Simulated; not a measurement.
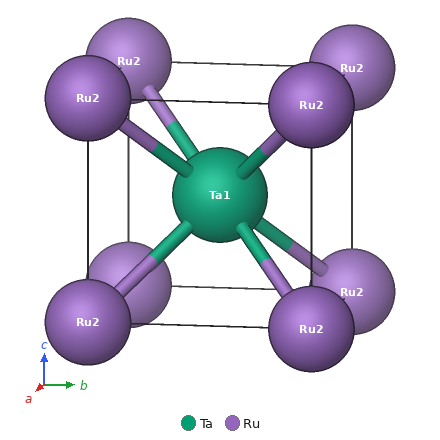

The system is TaRu (Pm-3m, No. 221; 2 atoms in the cell); the picture shows the reference structure. The energy is mapped over volume and the cell's shape. First axis: volume per atom. Second axis: c/a of the conventional cell. Nothing is relaxed (symmetry fixes all fractional coordinates). Grid: 7 × 9 points. Points are written as (first, second). Energies are in meV/atom, from the relaxed crystal. Level of theory: DFT PBEsol, scalar-relativistic, plane waves, PAW. Settings: cutoff 420 eV, k-mesh 16×16×16, gaussian smearing 0.15 eV, no spin polarisation.

Its coordinates:

```
CELL_PARAMETERS angstrom
3.13981 0.00000 0.00000
0.00000 3.13981 0.00000
0.00000 0.00000 3.13981
ATOMIC_POSITIONS crystal
Ta 0.50000 0.50000 0.50000
Ru 0.00000 0.00000 0.00000
```

Range: volume per atom from 13.00 to 17.95 Å³; c/a of the conventional cell from 0.870 to 1.518.

### What landscape does the calculation give?

The lowest grid point is at (15.48 Å³, 1.149), −28 meV/atom from the relaxed crystal. The reference structure, at (15.48 Å³, 1.000), is a saddle of this map. The highest grid point, (13.00 Å³, 1.518), lies 712 meV/atom above the lowest. Round the minimum the two coordinates are nearly uncoupled. The reference (Pm-3m) is not the lowest structure on this map: a distortion lowers the energy (space group P4/mmm at the lowest grid point).

| c/a of the conventional cell ↓, volume per atom → | 13.00 | 13.83 | 14.65 | 15.48 | 16.30 | 17.13 | 17.95 |
| --- | --- | --- | --- | --- | --- | --- | --- |
| 1.518 | 684 | 421 | 285 | 244 | 276 | 362 | 489 |
| 1.416 | 594 | 332 | 196 | 157 | 191 | 280 | 410 |
| 1.321 | 538 | 270 | 131 | 89 | 122 | 210 | 340 |
| 1.232 | 480 | 206 | 62 | 18 | 49 | 138 | 269 |
| 1.149 | 436 | 159 | 15 | −28 | 5 | 95 | 228 |
| 1.072 | 435 | 160 | 19 | −23 | 11 | 103 | 236 |
| 1.000 | 456 | 182 | 41 | 0 | 34 | 124 | 257 |
| 0.933 | 453 | 178 | 36 | −6 | 27 | 116 | 249 |
| 0.870 | 509 | 230 | 85 | 38 | 67 | 153 | 281 |

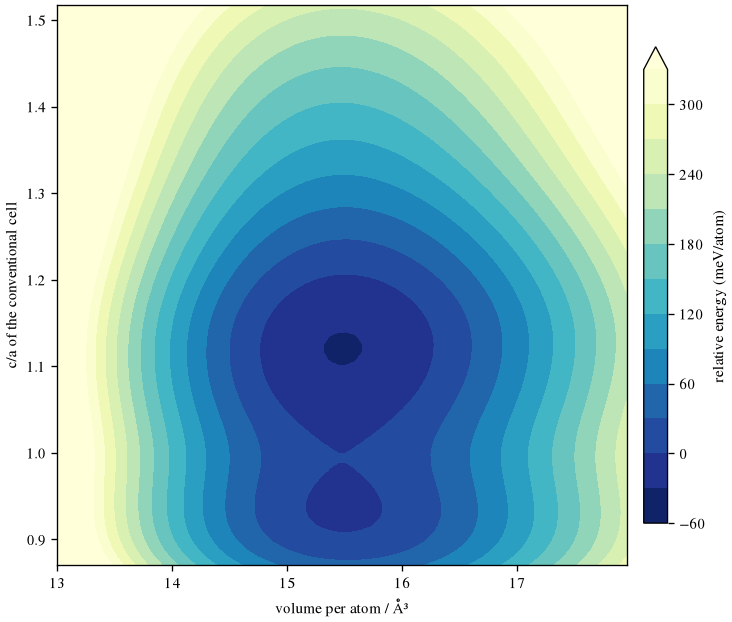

Drawn: filled contours, one colour for all values above the top of the scale. Between grid points the surface is interpolated.

Each point was launched as `dft run input.yaml --threads 1 --pin off --max-ram 2048MiB --backend cpu --events-out ev --progress --plain --runs-dir out`. The whole map (63 points run) took 21 min on 1 thread of Arm Neoverse N1, on a shared host.
